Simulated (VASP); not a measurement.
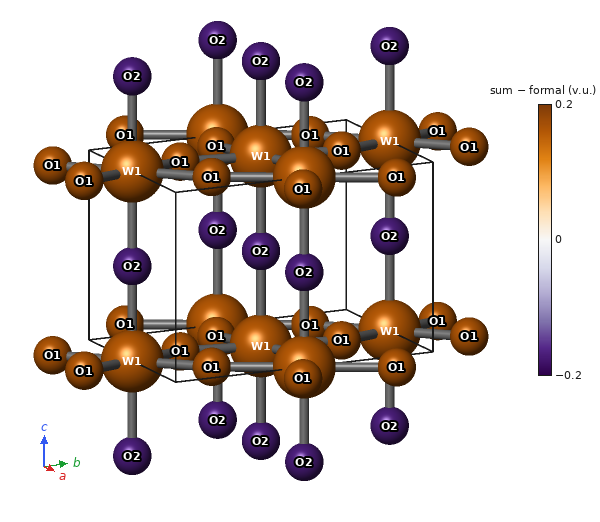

Atoms of WO$_{3}$ in space group P6/mmm coloured by their computed bond-valence sum less the size of their formal valence (view slightly off an axis).

Bond valence s = exp((R0 − d)/b), R0 fitted to published crystal structures with b = 0.37 Å; R0 in Å: W6+–O 1.913.

Source of the atomic positions: an entry of the Crystallography Open Database, as set up for an electronic-structure calculation.

```
CELL_PARAMETERS angstrom
7.29800 0.00000 0.00000
-3.64900 6.32025 0.00000
0.00000 0.00000 3.89900
ATOMIC_POSITIONS crystal
W 0.00000 0.50000 0.00000
W 0.50000 0.50000 0.00000
W 0.50000 0.00000 0.00000
O 0.42400 0.21200 0.00000
O 0.21200 0.78800 0.00000
O 0.78800 0.57600 0.00000
O 0.57600 0.78800 0.00000
O 0.78800 0.21200 0.00000
O 0.21200 0.42400 0.00000
O 0.00000 0.50000 0.50000
O 0.50000 0.50000 0.50000
O 0.50000 0.00000 0.50000
```

Site labels: W1 at 0.000, 0.500, 0.000; O1 at 0.424, 0.212, 0.000; O2 at 0.000, 0.500, 0.500.

### Give the sums of all sites.

```tsv
site	x, y, z	formal valence	bond-valence sum	difference
W1	0.000, 0.500, 0.000	+6	6.16	0.16
O1	0.424, 0.212, 0.000	−2	2.16	0.16
O2	0.000, 0.500, 0.500	−2	1.83	-0.17
```

### Is the structure strained by this measure?

The global instability index (root mean square of the differences over all atoms) is 0.16 v.u.: moderate strain, common in real structures. The cell was not relaxed for this table, and a volume that is off by a few per cent shifts all sums together.

The PBE single point behind this (12 atoms in its input) needed 3.6 min (wall time) on one MPI rank of Intel Xeon Platinum 8259CL (Skylake/Cascade Lake). Command: `mpirun -np 1 vasp_std > vasp.out`. The host was shared with other jobs, which can slow a run.
